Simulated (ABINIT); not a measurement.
**ErN: optical-spectrum calculation (part 2 of 2)**

Continued. System: ErN (Fm-3m, 2 atoms in the cell). Method: Kohn-Sham DFT of a periodic cell, PBE, PseudoDojo NC SR PBE v0.4 lanthanides 3+ (4f in core; v0.4.1 standard for the other elements), spin-polarised (ABINIT 10.8.3); cutoff 979.61 eV, 6×6×6 k-mesh, fermi-dirac of 0.0272 eV, collinear spins. The structure derives from an entry of the Crystallography Open Database.

## Log, continued
```
 cartesian forces (eV/Angstrom) at end:
    1     -0.00000000000000    -0.00000000000000    -0.00000000000000
    2     -0.00000000000000    -0.00000000000000    -0.00000000000000
 frms,max,avg= 0.0000000E+00 0.0000000E+00   0.000E+00  0.000E+00  0.000E+00 e/A
 length scales=  1.889726125908  1.889726125908  1.889726125908 bohr
              =  1.000000000000  1.000000000000  1.000000000000 angstroms
 Fermi (or HOMO) energy (hartree) =   0.28958   Average Vxc (hartree)=  -0.43077
 Magnetization (Bohr magneton)=  8.88178420E-16
 Total spin up =  8.00000000E+00   Total spin down =  8.00000000E+00
 Eigenvalues (hartree) for nkpt=  28  k points, SPIN UP:
 kpt#   1, nband= 16, wtk=  0.02778, kpt= -0.0833 -0.1667  0.0000 (reduced coord)
  -1.51737   -0.55495   -0.54841   -0.54789   -0.19155    0.21978    0.26016    0.26424
   0.38693    0.43593    0.44129    0.45902    0.50587    0.55668    0.76327    1.04361
      occupation numbers for kpt#   1
   1.00000    1.00000    1.00000    1.00000    1.00000    1.00000    1.00000    1.00000
   0.00000    0.00000    0.00000    0.00000    0.00000    0.00000    0.00000    0.00000
 prteigrs : prtvol=0 or 1, do not print more k-points.

 Eigenvalues (hartree) for nkpt=  28  k points, SPIN DOWN:
 kpt#   1, nband= 16, wtk=  0.02778, kpt= -0.0833 -0.1667  0.0000 (reduced coord)
  -1.51737   -0.55495   -0.54841   -0.54789   -0.19155    0.21978    0.26016    0.26424
   0.38693    0.43593    0.44129    0.45902    0.50587    0.55668    0.76327    1.04361
      occupation numbers for kpt#   1
   1.00000    1.00000    1.00000    1.00000    1.00000    1.00000    1.00000    1.00000
   0.00000    0.00000    0.00000    0.00000    0.00000    0.00000    0.00000    0.00000
 prteigrs : prtvol=0 or 1, do not print more k-points.

--- !EnergyTerms
iteration_state     : {dtset: 1, }
comment             : Components of total free energy in Hartree
kinetic             :  1.81987086754950E+01
hartree             :  6.33849271567408E+00
xc                  : -1.46471418940013E+01
Ewald energy        : -4.30744682742129E+01
psp_core            :  2.78271111074035E+00
local_psp           : -2.40989453674201E+01
non_local_psp       : -1.14751867539133E+00
internal            : -5.56481617091161E+01
'-kT*entropy'       : -5.42804771803561E-11
total_energy        : -5.56481617091704E+01
total_energy_eV     : -1.51426362214705E+03
band_energy         : -5.48152794738978E+00
...

 Cartesian components of stress tensor (hartree/bohr^3)
  sigma(1 1)=  7.39020281E-05  sigma(3 2)=  0.00000000E+00
  sigma(2 2)=  7.39020281E-05  sigma(3 1)=  0.00000000E+00
  sigma(3 3)=  7.39020281E-05  sigma(2 1)=  0.00000000E+00

-Cartesian components of stress tensor (GPa)         [Pressure= -2.1743E+00 GPa]
- sigma(1 1)=  2.17427273E+00  sigma(3 2)=  0.00000000E+00
- sigma(2 2)=  2.17427273E+00  sigma(3 1)=  0.00000000E+00
- sigma(3 3)=  2.17427273E+00  sigma(2 1)=  0.00000000E+00

================================================================================
== DATASET  2 ==================================================================

--- !DatasetInfo
iteration_state: {dtset: 2, }
dimensions: {natom: 2, nkpt: 28, mband: 24, nsppol: 2, nspinor: 1, nspden: 2, mpw: 1999, }
cutoff_energies: {ecut:  36.0, pawecutdg:  -1.0, }
electrons: {nelect:   1.60000000E+01, charge:   0.00000000E+00, occopt:   3.00000000E+00, tsmear:   9.99581563E-04, }
meta: {optdriver: 0, ionmov: 0, optcell: 0, iscf: -3, paral_kgb: 0, }
...

 mkfilename : getden/=0, take file _DEN from output of DATASET   1.

 Exchange-correlation functional for the present dataset will be:
  GGA: Perdew-Burke-Ernzerhof functional - ixc=11
  J.P.Perdew, K.Burke, M.Ernzerhof, PRL 77, 3865 (1996)

 Real(R)+Recip(G) space primitive vectors, cartesian coordinates (Bohr,Bohr^-1):
 R(1)=  0.0000000  4.5807906  4.5807906  G(1)= -0.1091515  0.1091515  0.1091515
 R(2)=  4.5807906  0.0000000  4.5807906  G(2)=  0.1091515 -0.1091515  0.1091515
 R(3)=  4.5807906  4.5807906  0.0000000  G(3)=  0.1091515  0.1091515 -0.1091515
 Unit cell volume ucvol=  1.9224335E+02 bohr^3
 Angles (23,13,12)=  6.00000000E+01  6.00000000E+01  6.00000000E+01 degrees

 getcut: wavevector=  0.0000  0.0000  0.0000  ngfft=  36  36  36
         ecut(hartree)=     36.000   => boxcut(ratio)=   2.05746
--------------------------------------------------------------------------------

================================================================================

--- !BeginCycle
iteration_state: {dtset: 2, }
solver: {iscf: -3, nstep: 120, nline: 3, wfoptalg: 0, }
tolerances: {tolwfr: 1.00E-12, }
...

     iter   Etot(hartree)      deltaE(h)  residm     vres2   difmagsph maxmagsph

 SPIN UP channel
 Non-SCF case, kpt    1 ( -0.08333 -0.16667  0.00000), residuals and eigenvalues=
  8.57E-14  6.20E-13  1.79E-13  3.22E-13  9.76E-13  4.70E-13  3.92E-13  1.76E-13
  1.81E-13  2.00E-13  2.08E-13  4.88E-13  9.81E-13  2.60E-13  1.56E-13  2.72E-13
  5.77E-13  6.06E-13  3.34E-13  8.07E-13  4.41E-11  4.54E-11  8.52E-08  2.47E-05
 -1.5174E+00 -5.5495E-01 -5.4841E-01 -5.4789E-01 -1.9155E-01  2.1978E-01
  2.6016E-01  2.6424E-01  3.8693E-01  4.3593E-01  4.4129E-01  4.5902E-01
  5.0587E-01  5.5668E-01  7.6327E-01  1.0436E+00  1.0677E+00  1.1434E+00
  1.1984E+00  1.2390E+00  1.2752E+00  1.2752E+00  1.3412E+00  1.3779E+00
 prteigrs : prtvol=0 or 1, do not print more k-points.

 SPIN DOWN channel
 Non-SCF case, kpt    1 ( -0.08333 -0.16667  0.00000), residuals and eigenvalues=
  8.57E-14  6.20E-13  1.79E-13  3.22E-13  9.76E-13  4.70E-13  3.92E-13  1.76E-13
  1.81E-13  2.00E-13  2.08E-13  4.88E-13  9.81E-13  2.60E-13  1.56E-13  2.72E-13
  5.77E-13  6.06E-13  3.34E-13  8.07E-13  4.41E-11  4.54E-11  8.52E-08  2.47E-05
 -1.5174E+00 -5.5495E-01 -5.4841E-01 -5.4789E-01 -1.9155E-01  2.1978E-01
  2.6016E-01  2.6424E-01  3.8693E-01  4.3593E-01  4.4129E-01  4.5902E-01
  5.0587E-01  5.5668E-01  7.6327E-01  1.0436E+00  1.0677E+00  1.1434E+00
  1.1984E+00  1.2390E+00  1.2752E+00  1.2752E+00  1.3412E+00  1.3779E+00
 prteigrs : prtvol=0 or 1, do not print more k-points.

--- !ResultsGS
iteration_state: {dtset: 2, }
comment   : Summary of ground state results
lattice_vectors:
- [  0.0000000,   4.5807906,   4.5807906, ]
- [  4.5807906,   0.0000000,   4.5807906, ]
- [  4.5807906,   4.5807906,   0.0000000, ]
lattice_lengths: [   6.47822,    6.47822,    6.47822, ]
lattice_angles: [ 60.000,  60.000,  60.000, ] # degrees, (23, 13, 12)
lattice_volume:   1.9224335E+02
convergence: {deltae:  0.000E+00, res2:  0.000E+00, residm:  9.920E-13, diffor:  0.000E+00, }
etotal    :  -5.56481617E+01
entropy   :   0.00000000E+00
fermie    :   2.89575686E-01
cartesian_stress_tensor: null
pressure_GPa: null
xred      :
- [  0.0000E+00,   0.0000E+00,   0.0000E+00, Er]
- [  5.0000E-01,   5.0000E-01,   5.0000E-01,  N]
cartesian_forces: null
force_length_stats: {min: null, max: null, mean: null, }
...

 Integrated electronic and magnetization densities in atomic spheres:
 ------------------------------------------------------------------------------------------------------------
 Radius=ratsph(iatom), smearing ratsm=  0.0000. Diff(up-dn)=approximate z local magnetic moment.
    Atom    Radius    up_density   dn_density  Total(up+dn)  Diff(up-dn)
    1 Er   2.00000     3.784107     3.784107      7.568214     0.000000
    2  N   2.00000     2.524154     2.524154      5.048308     0.000000
 ------------------------------------------------------------------------------------------------------------
  Sum:                 6.308261     6.308261     12.616523     0.000000
 Total magnetization (from the atomic spheres):                0.000000
 Total magnetization (exact up - dn):                         -0.000000

================================================================================

 ----iterations are completed or convergence reached----

 Mean square residual over all n,k,spin=   42.256E-14; max=  99.199E-14
 reduced coordinates (array xred) for    2 atoms
       0.000000000000      0.000000000000      0.000000000000
       0.500000000000      0.500000000000      0.500000000000

 cartesian coordinates (angstrom) at end:
    1      0.00000000000000     0.00000000000000     0.00000000000000
    2      2.42405000000000     2.42405000000000     2.42405000000000
 length scales=  1.889726125908  1.889726125908  1.889726125908 bohr
              =  1.000000000000  1.000000000000  1.000000000000 angstroms
 Eigenvalues (hartree) for nkpt=  28  k points, SPIN UP:
 kpt#   1, nband= 24, wtk=  0.02778, kpt= -0.0833 -0.1667  0.0000 (reduced coord)
  -1.51737   -0.55495   -0.54841   -0.54789   -0.19155    0.21978    0.26016    0.26424
   0.38693    0.43593    0.44129    0.45902    0.50587    0.55668    0.76327    1.04360
   1.06772    1.14337    1.19840    1.23899    1.27517    1.27518    1.34124    1.37786
      occupation numbers for kpt#   1
   1.00000    1.00000    1.00000    1.00000    1.00000    1.00000    1.00000    1.00000
   0.00000    0.00000    0.00000    0.00000    0.00000    0.00000    0.00000    0.00000
   0.00000    0.00000    0.00000    0.00000    0.00000    0.00000    0.00000    0.00000
 prteigrs : prtvol=0 or 1, do not print more k-points.

 Eigenvalues (hartree) for nkpt=  28  k points, SPIN DOWN:
 kpt#   1, nband= 24, wtk=  0.02778, kpt= -0.0833 -0.1667  0.0000 (reduced coord)
  -1.51737   -0.55495   -0.54841   -0.54789   -0.19155    0.21978    0.26016    0.26424
   0.38693    0.43593    0.44129    0.45902    0.50587    0.55668    0.76327    1.04360
   1.06772    1.14337    1.19840    1.23899    1.27517    1.27518    1.34124    1.37786
      occupation numbers for kpt#   1
   1.00000    1.00000    1.00000    1.00000    1.00000    1.00000    1.00000    1.00000
   0.00000    0.00000    0.00000    0.00000    0.00000    0.00000    0.00000    0.00000
   0.00000    0.00000    0.00000    0.00000    0.00000    0.00000    0.00000    0.00000
 prteigrs : prtvol=0 or 1, do not print more k-points.

--- !EnergyTerms
iteration_state     : {dtset: 2, }
comment             : Components of total free energy in Hartree
kinetic             :  1.81987081804164E+01
hartree             :  6.33849271567408E+00
xc                  : -1.46471418940013E+01
Ewald energy        : -4.30744682742129E+01
psp_core            :  2.78271111074035E+00
local_psp           : -2.40989453674201E+01
non_local_psp       : -1.14751845042838E+00
internal            : -5.56481619792318E+01
'-kT*entropy'       : -5.42804439518322E-11
total_energy        : -5.56481619792861E+01
...

--- !EnergyTermsDC
iteration_state     : {dtset: 2, }
comment             : '"Double-counting" decomposition of free energy'
band_energy         : -5.48152794233154E+00
Ewald energy        : -4.30744682742129E+01
psp_core            :  2.78271111074035E+00
xc_dc               : -9.87487660331113E+00
internal            : -5.56481617091152E+01
'-kT*entropy'       : -5.42804439518322E-11
total_energy_dc     : -5.56481617091695E+01
...

================================================================================
== DATASET  3 ==================================================================

--- !DatasetInfo
iteration_state: {dtset: 3, }
dimensions: {natom: 2, nkpt: 28, mband: 20, nsppol: 2, nspinor: 1, nspden: 2, mpw: 1999, }
cutoff_energies: {ecut:  36.0, pawecutdg:  -1.0, }
electrons: {nelect:   1.60000000E+01, charge:   0.00000000E+00, occopt:   3.00000000E+00, tsmear:   9.99581563E-04, }
meta: {optdriver: 8, wfk_task: 7, }
...

 mkfilename : getwfk/=0, take file _WFK from output of DATASET   2.

 Exchange-correlation functional for the present dataset will be:
  GGA: Perdew-Burke-Ernzerhof functional - ixc=11
  J.P.Perdew, K.Burke, M.Ernzerhof, PRL 77, 3865 (1996)

--------------------------------------------------------------------------------

 Computation of velocity matrix elements (DDK)

 Parameters extracted from the Abinit header:
    ecut:     36.0
    nkpt:    864
    mband:   24
    nsppol:  2
    nspinor: 1
    useylm:  0
    inclvkb: 2
    bmin: 1, bmax: 24
    Computing diagonal and off-diagonal matrix elements
    Between band index bmin: 1, bmax: 24

== END DATASET(S) ==============================================================
================================================================================

 -outvars: echo values of variables after computation  --------
            acell      1.8897261259E+00  1.8897261259E+00  1.8897261259E+00 Bohr
           etotal1    -5.5648161709E+01
           etotal2    -5.5648161709E+01
           etotal3     0.0000000000E+00
            fcart1    -0.0000000000E+00 -0.0000000000E+00 -0.0000000000E+00
                      -0.0000000000E+00 -0.0000000000E+00 -0.0000000000E+00
            fcart3     0.0000000000E+00  0.0000000000E+00  0.0000000000E+00
                       0.0000000000E+00  0.0000000000E+00  0.0000000000E+00
            rprim      0.0000000000E+00  2.4240500000E+00  2.4240500000E+00
                       2.4240500000E+00  0.0000000000E+00  2.4240500000E+00
                       2.4240500000E+00  2.4240500000E+00  0.0000000000E+00
           strten1     7.3902028092E-05  7.3902028092E-05  7.3902028092E-05
                       0.0000000000E+00  0.0000000000E+00  0.0000000000E+00
           strten3     0.0000000000E+00  0.0000000000E+00  0.0000000000E+00
                       0.0000000000E+00  0.0000000000E+00  0.0000000000E+00
           xangst      0.0000000000E+00  0.0000000000E+00  0.0000000000E+00
                       2.4240500000E+00  2.4240500000E+00  2.4240500000E+00
             xred      0.0000000000E+00  0.0000000000E+00  0.0000000000E+00
                       5.0000000000E-01  5.0000000000E-01  5.0000000000E-01
 Calculation completed.
```

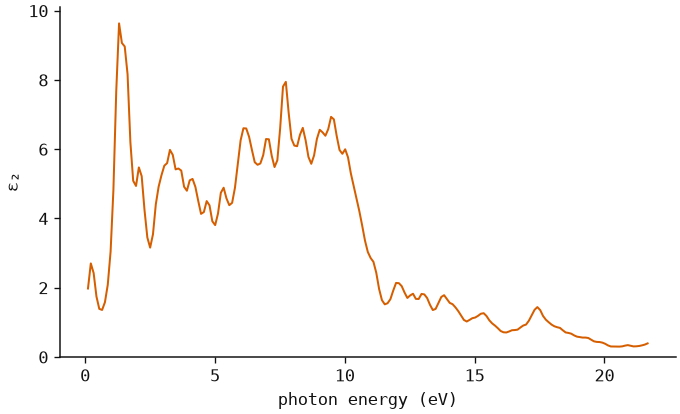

*Imaginary part of the dielectric function (first component that the program prints).*

The highest peak, 9.6, lies at 1.31 eV.

The run was set up as follows.

## The input
```
# Datasets
ndtset 3

# Pseudopotentials
pp_dirpath "./"
pseudos "Er.upf, N.upf"

# Structure
acell 3*1.0 Angstrom
rprim
     0.0000000000     2.4240500000     2.4240500000
     2.4240500000     0.0000000000     2.4240500000
     2.4240500000     2.4240500000     0.0000000000
ntypat 2
znucl 68 7
natom 2
typat 1 2
xred
            0.0            0.0            0.0
            1/2            1/2            1/2

# Plane-wave basis
ecut 36.0

# k points
ngkpt 6 6 6
nshiftk 4
shiftk
     0.5000000000     0.5000000000     0.5000000000
     0.5000000000     0.0000000000     0.0000000000
     0.0000000000     0.5000000000     0.0000000000
     0.0000000000     0.0000000000     0.5000000000
istwfk *1

# Exchange and correlation
ixc 11

# Bands and occupations
occopt 3
tsmear 0.0272 eV

# Spin
nsppol 2
spinat
     0.0000000000     0.0000000000     3.0000000000
     0.0000000000     0.0000000000     0.0000000000

# SCF cycle
nstep 80
nline 3

# Output
iomode 3
prteig 0
prtebands 0

# Dataset 1: ground state
nband1 16
tolvrs1 1.0e-12
prtden1 1
prtwf1 0
kptopt1 1

# Dataset 2: empty bands at fixed density
iscf2 -3
getden2 1
nband2 24
nbdbuf2 4
tolwfr2 1.0e-12
nstep2 120
prtden2 0
kptopt2 1

# Dataset 3: wave functions and velocity matrix elements in the full zone
optdriver3 8
wfk_task3 "wfk_optics_fullbz"
getwfk3 2
nband3 20
kptopt3 1
prtevk3 1
inclvkb3 2
```

## File optic.abi
```
&FILES
 ddkfile_1 = 'runo_DS3_1_EVK.nc',
 ddkfile_2 = 'runo_DS3_2_EVK.nc',
 ddkfile_3 = 'runo_DS3_3_EVK.nc',
 wfkfile = 'runo_DS3_WFK.nc'
/
&PARAMETERS
 broadening = 0.007350,
 domega = 0.002,
 maxomega = 0.8,
 scissor = 0.000000,
 tolerance = 0.002
/
&COMPUTATIONS
 num_lin_comp = 1,
 lin_comp = 11,
 num_nonlin_comp = 0
/
```

Launch command:
```bash
abinit run.abi > log 2>&1
optic optic.abi > optic.log 2>&1
```

## Key numbers

- outcome: converged
- space group (tolerance 0.01 Å): Fm-3m (225)
- electrons treated: 16
- free energy: −1514.2636 eV
- Fermi energy of the self-consistent step: 7.880 eV
- net moment of the cell: 0.00 μB
- pressure: −2.17 GPa
- largest force (length of the vector): under 0.001 eV/Å
- hardware: 1 thread of Arm Neoverse V2, 24 GiB of memory available, shared host
- wall time: 2.6 min
- peak memory: 1.4 GiB

## Remarks

Settings noted for this run: width set to 0.0272 (from 0.05); nline set to 3. Points of doubt noted for this run: cutoff too low for stress; no intraband term.
